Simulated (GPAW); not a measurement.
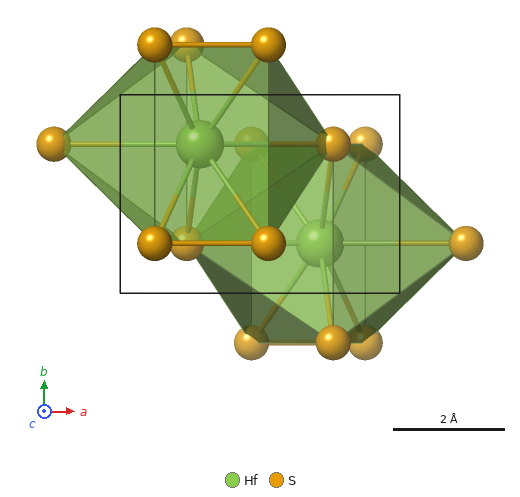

**Figure 1.** The structure as given in the input (polyhedral view of the cell of the calculation, along the c axis; polyhedra are completed across the faces of the cell).

**Single-point calculation, with input and output: HfS3**

- system: HfS3 (8 atoms in the cell)
- method: GLLB-SC model potential, plane waves, PAW (GPAW 26.7.0)

The structure derives from a Materials Project entry. The run did not end well. The geometry comes from this level: r2scan-rvv10.

**Input file**
```python
import json
from ase import Atoms
from gpaw import GPAW, PW, FermiDirac

atoms = Atoms(['Hf', 'Hf', 'S', 'S', 'S', 'S', 'S', 'S'],
              cell=[[5.103587, -0.0, 0.010181], [-0.0, 3.597207, -0.0], [-1.180378, -0.0, 8.906732]],
              scaled_positions=[[0.285051, 0.75, 0.654732], [0.714949, 0.25, 0.345268], [0.876747, 0.75, 0.169915], [0.123253, 0.25, 0.830085], [0.237678, 0.25, 0.446678], [0.762322, 0.75, 0.553322], [0.530197, 0.25, 0.827641], [0.469803, 0.75, 0.172359]],
              pbc=True)
calc = GPAW(mode=PW(400), xc='GLLBSC', kpts={'size': (4, 6, 2), 'gamma': True},
            occupations=FermiDirac(0.02), maxiter=100, legacy_gpaw=True, txt='gpaw.txt')
atoms.calc = calc
res = {'energy': atoms.get_potential_energy(force_consistent=True)}
res['electrons'] = calc.get_number_of_electrons()
res['k'] = calc.get_ibz_k_points().tolist()
res['levels'] = [calc.get_eigenvalues(kpt=i).tolist() for i in range(len(res['k']))]
points = [[0.0, 0.0, 0.0], [0.0, 0.5, 0.0], [0.0, 0.5, 0.5], [0.0, 0.0, 0.5], [-0.5, 0.0, 0.5], [-0.5, 0.5, 0.5], [-0.5, 0.5, 0.0], [-0.5, 0.0, 0.0], [0.205729, 0.0, -0.049479], [0.0, 0.0, 0.25]]
bands = calc.fixed_density(kpts=points, symmetry='off', nbands=round(res['electrons']) // 2 + 6, convergence={'bands': -2}, txt='bands.txt')
res['points'] = [bands.get_eigenvalues(kpt=i).tolist() for i in range(len(points))]
homo, lumo = bands.get_homo_lumo()
potential = calc.hamiltonian.xc.response.calculate_discontinuity_potential(homo, lumo)
res['discontinuity'] = bands.hamiltonian.xc.response.calculate_discontinuity(potential)
json.dump(res, open('results.json', 'w'))
print('free energy (eV):', round(res['energy'], 5))
```

Run as:
```bash
python run.py
```

**What the program printed**
```
___ ___ ___ _ _ _
 |   |   |_  | | | |
 | | | | | . | | | |
 |__ |  _|___|_____|  26.7.0
 |___|_|

OpenMP: False

Versions:

Paths:

Git-hashes:

OMP_NUM_THREADS: 1

Input parameters:
  kpts: {gamma: True,
         size: (4, 6, 2)}
  maxiter: 100
  mode: {ecut: 400.0,
         name: pw}
  occupations: {fixmagmom: False,
                name: fermi-dirac,
                width: 0.02}
  xc: GLLBSC

System changes: positions, numbers, cell, pbc, initial_charges, initial_magmoms

Initialize ...

species:
  Hf:
    name:    Hafnium
    id:
    Z:       72.0
    valence: 12
    core:    60
    charge:  0.0  # [|e|]
    compensation charges:
      type: gauss
      rc: 0.41  # [Å]
      lmax: 2
    cutoffs:
      filter: 2.36  # [Å]
      core: 3.84  # [Å]
    projectors
    | kind |    occ | energy [eV] | rcut [Å] |
    |------|--------|-------------|----------|
    |   5s |  2.000 |     -67.812 |    1.397 |
    |   6s |  2.000 |      -5.662 |    1.397 |
    |   5p |  6.000 |     -36.164 |    1.307 |
    |   6p |  0.000 |      -1.638 |    1.307 |
    |   5d |  2.000 |      -2.986 |    1.334 |
    |    d |        |      24.226 |    1.334 |

    Using partial waves for Hf as LCAO basis

  S:
    name:    Sulfur
    id:
    Z:       16.0
    valence: 6
    core:    10
    charge:  0.0  # [|e|]
    compensation charges:
      type: gauss
      rc: 0.24  # [Å]
      lmax: 2
    cutoffs:
      filter: 1.77  # [Å]
      core: 1.66  # [Å]
    projectors
    | kind |    occ | energy [eV] | rcut [Å] |
    |------|--------|-------------|----------|
    |   3s |  2.000 |     -20.260 |    0.974 |
    |   3p |  4.000 |     -10.120 |    0.979 |
    |    s |        |       6.952 |    0.974 |
    |    p |        |      17.091 |    0.979 |
    |    d |        |       0.000 |    0.900 |

    Using partial waves for S as LCAO basis

Reference energy: -884565.932156  # eV

Spin-paired calculation

Convergence criteria:
 Maximum [total energy] change in last 3 cyles: 0.0005 eV / valence electron
 Maximum integral of absolute [dens]ity change: 0.0001 electrons / valence electron
 Maximum integral of absolute [eigenst]ate change: 4e-08 eV^2 / valence electron
 Maximum number of scf [iter]ations: 100
 (Square brackets indicate name in SCF output, whereas a 'c' in
 the SCF output indicates the quantity has converged.)

Symmetries present (total): 2

  ( 1  0  0)  (-1  0  0)
  ( 0  1  0)  ( 0 -1  0)
  ( 0  0  1)  ( 0  0 -1)

48 k-points: 4 x 6 x 2 Monkhorst-Pack grid + [1/8,1/12,1/4]
28 k-points in the irreducible part of the Brillouin zone
       k-points in crystal coordinates                weights
   0:     0.00000000    0.00000000    0.00000000          1/48
   1:     0.00000000    0.00000000    0.50000000          1/48
   2:     0.00000000    0.16666667    0.00000000          2/48
   3:     0.00000000    0.16666667    0.50000000          2/48
   4:     0.00000000    0.33333333    0.00000000          2/48
   5:     0.00000000    0.33333333    0.50000000          2/48
   6:     0.00000000    0.50000000    0.00000000          1/48
   7:     0.00000000    0.50000000    0.50000000          1/48
   8:     0.25000000   -0.33333333    0.00000000          2/48
   9:     0.25000000   -0.33333333    0.50000000          2/48
          ...
  27:     0.50000000    0.50000000    0.50000000          1/48

Wave functions: Plane wave expansion
  Cutoff energy: 400.000 eV
  Number of coefficients (min, max): 2954, 3004
  Pulay-stress correction: 0.000000 eV/Ang^3 (de/decut=0.000000)
  Using FFTW library
  ScaLapack parameters: grid=1x1, blocksize=None
  Wavefunction extrapolation:
    Improved wavefunction reuse through dual PAW basis

Occupation numbers: Fermi-Dirac:
  width: 0.0200  # eV

Eigensolver
   Davidson(niter=2)

Densities:
  Coarse grid: 24*18*42 grid
  Fine grid: 48*36*84 grid
  Total Charge: 0.000000

Density mixing:
  Method: separate
  Backend: msr1
  Linear mixing parameter: 0.05
  old densities: 10
  Width of damping distribution: 1.1
  Damping of long wavelength oscillations: 20

Hamiltonian:
  XC and Coulomb potentials evaluated on a 48*36*84 grid
  Using the GLLBSC Exchange-Correlation functional
  External potential:
    NoExternalPotential

XC parameters: GLLBSC functional being used consists of
  -----------------------------------------------------------------------
  | Weight | Module     | Description                                   |
  -----------------------------------------------------------------------
  |  1.000 | SCREENING  | GGA_X_PBE_SOL with 2 nearest neighbor stencil |
  |  1.000 | RESPONSE   | eps=0.0500 eV                                 |
  |  1.000 | XC         | GGA_C_PBE_SOL with 2 nearest neighbor stencil |
  -----------------------------------------------------------------------

Memory estimate:
  Process memory now: 116.08 MiB
  Calculator: 83.03 MiB
    Density: 10.31 MiB
      Arrays: 3.60 MiB
      Localized functions: 3.95 MiB
      Mixer: 2.77 MiB
    Hamiltonian: 2.45 MiB
      Arrays: 2.35 MiB
      XC: 0.00 MiB
      Poisson: 0.00 MiB
      vbar: 0.10 MiB
    Wavefunctions: 70.27 MiB
      Arrays psit_nG: 51.34 MiB
      Eigensolver: 2.31 MiB
      Projections: 1.95 MiB
      Projectors: 12.70 MiB
      PW-descriptor: 1.98 MiB

Total number of cores used: 1

Number of atoms: 8
Number of atomic orbitals: 50
Number of bands in calculation: 40
Number of valence electrons: 60
Bands to converge: occupied

... initialized

Initializing position-dependent things.

Density initialized from atomic densities
Creating initial wave functions:
  40 bands from LCAO basis set

       S    S
           Hf
                 S

          S
                Hf
               S    S

Atomic positions and initial magnetic moments

Positions:
   0 Hf     0.681951    2.697905    5.834425    ( 0.0000,  0.0000,  0.0000)
   1 Hf     3.241258    0.899302    3.082488    ( 0.0000,  0.0000,  0.0000)
   2 S      4.273991    2.697905    1.522314    ( 0.0000,  0.0000,  0.0000)
   3 S     -0.350782    0.899302    7.394599    ( 0.0000,  0.0000,  0.0000)
   4 S      0.685761    0.899302    3.980861    ( 0.0000,  0.0000,  0.0000)
   5 S      3.237448    2.697905    4.936052    ( 0.0000,  0.0000,  0.0000)
   6 S      1.728977    0.899302    7.376975    ( 0.0000,  0.0000,  0.0000)
   7 S      2.194232    2.697905    1.539938    ( 0.0000,  0.0000,  0.0000)

Unit cell:
           periodic     x           y           z      points  spacing
  1. axis:    yes    5.103587   -0.000000    0.010181    24     0.2109
  2. axis:    yes   -0.000000    3.597207   -0.000000    18     0.1998
  3. axis:    yes   -1.180378   -0.000000    8.906732    42     0.2121

  Lengths:   5.103597   3.597207   8.984607
  Angles:   90.000000  97.434920  90.000000

Effective grid spacing dv^(1/3) = 0.2081

iter:   1   -57.732933
iter:   2   -57.977214   -0.56  -1.01
iter:   3   -61.003298   -0.12  -0.99
iter:   4   -54.860269   +0.01  -0.85
iter:   5   -52.696293   -0.69  -1.14
iter:   6   -52.387301   -1.69  -1.32
iter:   7   -51.701299   -1.53  -1.48
iter:   8   -51.939073   -1.90  -1.73
iter:   9   -52.043185   -2.62  -2.19
iter:  10   -51.923089   -3.00  -2.21
iter:  11   -51.890564   -3.65  -2.57
iter:  12   -51.876551   -4.22  -3.09
iter:  13   -51.886438c  -4.89  -3.07
iter:  14   -51.891809c  -4.92  -3.50
iter:  15   -51.889770c  -6.05  -3.64
iter:  16   -51.887594c  -6.51  -3.91
iter:  17   -51.887774c  -6.42  -4.06c
iter:  18   -51.888275c  -7.18  -4.34c
iter:  19   -51.888072c  -6.91  -4.58c
iter:  20   -51.887960c  -8.03c -4.81c

Converged after 20 iterations.

Dipole moment: (-0.000000, -0.000000, -0.000000) |e|*Ang

Energy contributions relative to reference atoms: (reference = -884565.932156)

Kinetic:       +103.999565
Potential:     -103.433999
External:        +0.000000
XC:             -52.920024
Entropy (-ST):   -0.000000
Local:           +0.466498
SIC:             +0.000000
--------------------------
Free energy:    -51.887960
Extrapolated:   -51.887960

GLLBSC response reference energy: 4.65697 eV (from HOMO)

Showing only first 2 kpts
 Kpt  Band  Eigenvalues  Occupancy
  0    28      4.48874    2.00000
  0    29      4.65212    2.00000
  0    30      6.20084    0.00000
  0    31      6.95774    0.00000

  1    28      4.43992    2.00000
  1    29      4.60570    2.00000
  1    30      6.17505    0.00000
  1    31      6.98502    0.00000

Fermi level: 5.76195

Gap: 1.518 eV
Transition (v -> c):
  (s=0, k=12, n=29, [0.25, 0.00, 0.00]) -> (s=0, k=1, n=30, [0.00, 0.00, 0.50])
Direct/indirect transitions are different
Direct gap: 1.549 eV
Transition at: (s=0, k=0, n=29, [0.00, 0.00, 0.00])
```

**Outcome**

| quantity | value |
| --- | --- |
| outcome | stopped at the time limit |
| space group (tolerance 0.01 Å) | P2₁/m (11) |
| hardware | 1 thread of Arm Neoverse N1, 98 GiB of memory available, shared host |
| wall time | 4 min |
| peak memory | 0.31 GiB |

**What went wrong**

The run was cut off by its time limit, so the output is incomplete.
